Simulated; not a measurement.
System: Ta₂N, space group P-31m (No. 162).

Input file:
```
crystal:
  lattice:
    - [5.2641314563, 0.0, 0.0]
    - [-2.6320657282, 4.55887157, 0.0]
    - [0.0, 0.0, 4.914582638]
  atoms:
    - { symbol: Ta, position: [0.6670348858, 0.6670348858, 0.7526441534] }
    - { symbol: Ta, position: [0.0, 0.3329651142, 0.7526441534] }
    - { symbol: Ta, position: [0.3329651142, 0.0, 0.7526441534] }
    - { symbol: Ta, position: [0.3329651142, 0.3329651142, 0.2473558466] }
    - { symbol: Ta, position: [0.0, 0.6670348858, 0.2473558466] }
    - { symbol: Ta, position: [0.6670348858, 0.0, 0.2473558466] }
    - { symbol: "N", position: [0.6666666667, 0.3333333333, 0.5] }
    - { symbol: "N", position: [0.3333333333, 0.6666666667, 0.5] }
    - { symbol: "N", position: [0.0, 0.0, 0.0] }
basis:
  ecutwfc: 420
kpoints:
  mp_grid: { grid: [12, 12, 8] }
hamiltonian:
  xc: pbesol
scf:
  occupations: { method: fermi_dirac, width: 0.15 }
output:
  eigenvalues: true
phonons:
  method: dfpt
  eigenvectors: true
  qmesh: [2, 2, 2]
  temperatures: { t_max: 1000, t_step: 100 }
  qpath:
    path:
      - [[0.0, 0.0, 0.0], [0.5, 0.0, 0.0], [0.33333333, 0.33333333, 0.0], [0.0, 0.0, 0.0], [0.0, 0.0, 0.5], [0.5, 0.0, 0.5], [0.33333333, 0.33333333, 0.5], [0.0, 0.0, 0.5]]
      - [[0.5, 0.0, 0.5], [0.5, 0.0, 0.0]]
      - [[0.33333333, 0.33333333, 0.5], [0.33333333, 0.33333333, 0.0], [0.33333333, 0.33333333, -0.5]]
    npoints: 8
```

Command:
```bash
dft run input.yaml --threads 4 --pin off --max-ram 12288MiB --backend cpu --events-out ev --progress --plain --runs-dir out
```

Method: harmonic phonon frequencies at the irreducible points of a q mesh with atoms at rest in the given cell, q in fractions of the reciprocal cell vectors, no long-range term at q = 0, imaginary frequencies are negative, the first points where there are many; plane waves with PAW datasets. Level: PBEsol, no spin polarisation.

- wave cutoff: 420 eV
- k mesh: 12×12×8
- occupations: Fermi–Dirac
- smearing width: 0.15 eV
- pressure: 0 GPa
- phonon method: linear response
- q mesh: 2×2×2

What does the calculation give for the phonon frequencies at several wave vectors (in fractions of the reciprocal vectors of the given cell)?

No frequency is imaginary, so the structure is stable to these displacements at the wave vectors computed. The highest mode among the wave vectors computed lies at 638.7 cm⁻¹, at (0 −0.5 0).

```csv
at,frequency (cm⁻¹)
(0 0 0),0.0
(0 0 0),0.0
(0 0 0),0.0
(0 0 0),114.3
(0 0 0),114.3
(0 0 0),149.0
(0 0 0),149.0
(0 0 0),154.2
(0 0 0),154.2
(0 0 0),162.6
(0 0 0),162.8
(0 0 0),165.0
(0 0 0),174.0
(0 0 0),174.0
(0 0 0),176.5
(0 0 0),176.5
(0 0 0),198.2
(0 0 0),243.1
(0 0 0),554.2
(0 0 0),554.2
(0 0 0),599.1
(0 0 0),602.2
(0 0 0),602.2
(0 0 0),603.0
(0 0 0),610.3
(0 0 0),632.2
(0 0 0),632.2
(0 0 -0.5),71.1
(0 0 -0.5),71.1
(0 0 -0.5),94.9
(0 0 -0.5),94.9
(0 0 -0.5),136.4
(0 0 -0.5),136.4
(0 0 -0.5),147.2
(0 0 -0.5),152.6
(0 0 -0.5),152.6
(0 0 -0.5),153.6
(0 0 -0.5),170.4
(0 0 -0.5),170.4
(0 0 -0.5),171.3
(0 0 -0.5),188.6
(0 0 -0.5),188.6
(0 0 -0.5),191.3
(0 0 -0.5),193.7
(0 0 -0.5),195.1
(0 0 -0.5),576.0
(0 0 -0.5),576.0
(0 0 -0.5),593.7
(0 0 -0.5),593.7
(0 0 -0.5),596.2
(0 0 -0.5),613.4
(0 0 -0.5),619.4
(0 0 -0.5),619.4
(0 0 -0.5),621.6
(0 -0.5 0),90.9
(0 -0.5 0),98.3
(0 -0.5 0),111.4
(0 -0.5 0),117.8
(0 -0.5 0),123.8
(0 -0.5 0),133.0
```
(the first 60 of 108 rows)

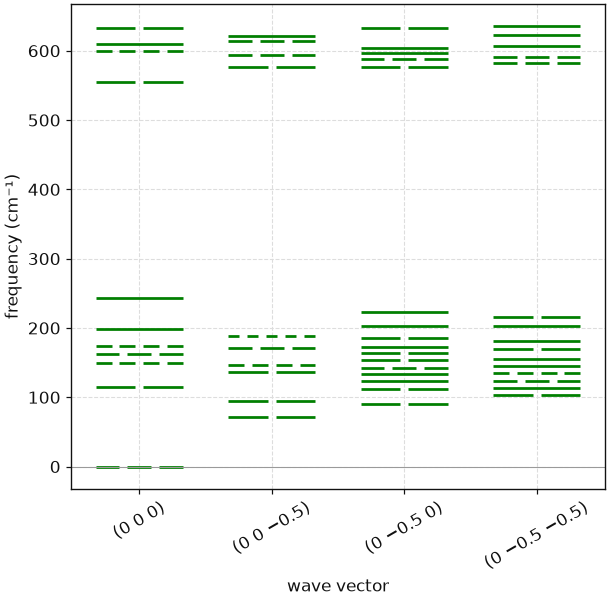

Imaginary frequencies are drawn as negative.

Limits of the calculation: image ties in doubt; metal sensitive to the k mesh; no spin polarisation, a magnetic state may lie lower.

A run of the PBEsol phonon calculation behind this needed 25 min of wall time on 4 threads of Intel Xeon 6975P-C (Granite Rapids), with a peak memory of 7.6 GiB. The host was shared, so the time is rough. The program was a development build.
